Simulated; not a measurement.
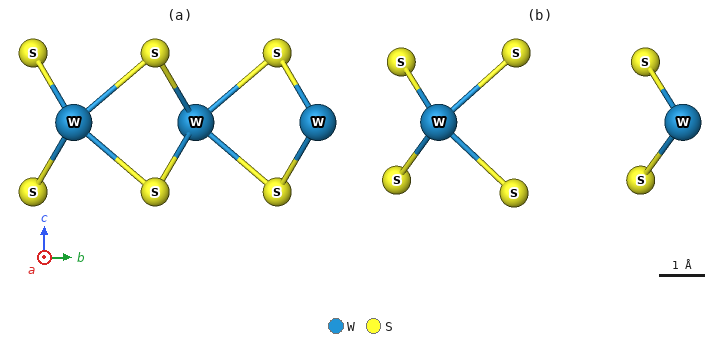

Left: perfect WS$_{2}$. Right: the same region with one point defect, after relaxing the atoms in a supercell of 15 sites. Style: ball-and-stick. Shown: the atoms within 4.3 Å of one point, in a slice 4.2 Å thick across the line of sight, along the a axis.

Level of theory: DFT PBE, scalar-relativistic, plane waves, PAW. (plane-wave cutoff 420 eV; k-point mesh 1 × 1 × 1; occupations gaussian; smearing width 0.01 eV; collinear spin) The cell is small and the k-mesh coarse, so the numbers are rough. The axes drawn are those of the host's conventional cell.

### Which defect is it?

A tungsten atom is taken out (a vacancy).

The charge state of the cell is 0.

### How does the lattice respond?

Around the empty W site the host had 6 S at 2.42 Å; after relaxation the nearest atoms are 6 S at 2.32 to 2.46 Å. Of the host's atoms, a sulfur atom moves furthest from its site, by 0.29 Å. The cell's net moment is 2.00 μB.

Limits of the set-up: without a dispersion correction the spacing of layers or molecules that only dispersion holds together is unreliable.

Wall-clock times, where recorded: PBE single point (15 atoms), 1.3 s on 4 threads of Intel Xeon at 2.7 GHz; PBE relaxation (14 atoms), 4.9 s on 4 threads of Arm Neoverse V2. Each time covers all that its run computed. The machines were shared with other jobs. The program was a development build.
